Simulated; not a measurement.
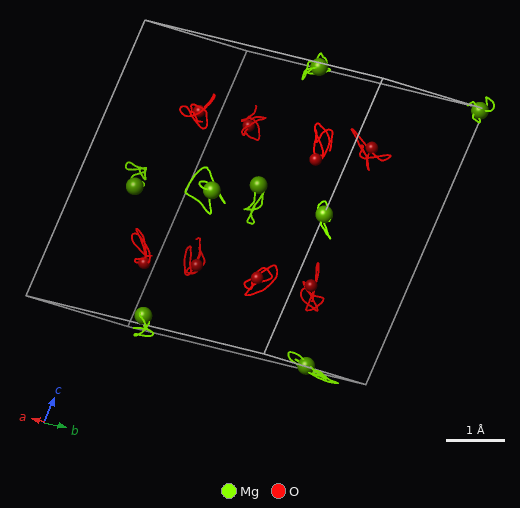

A Born-Oppenheimer molecular dynamics run of a 16-atom cell of MgO, 250 fs long. It starts from the last geometry of an earlier run, with fresh velocities. Lines trace each atom's path, in the colour of its element; spheres stand at the starting positions. Seen from a free direction in the reduced simulation cell.

Computed with DFT PBE, scalar-relativistic, plane waves, PAW. Run with plane-wave cutoff 420 eV; k-point mesh 2 × 2 × 2; Fermi-Dirac smearing 0.05 eV; Langevin thermostat (NVT); set temperature 1560 K; time step 1 fs; friction 0.01 per fs.

What do the traces tell about the motion?

Root-mean-square distances from the starting positions over the second half, with the common drift of all atoms taken out: O 0.35 Å, Mg 0.35 Å. Against the typical shortest distance between atoms in the first frame, about 2.0 Å these are large excursions, but over 250 fs one can't yet tell strong vibration from the start of diffusion. The mean temperature in the second half is 1761 K (standard deviation 347 K). The potential energy in the second half lies on average 110 meV per atom above the first frame.

The run took 13 min on 1 thread of Arm Neoverse V2, on a shared host, peak memory 0.54 GiB.
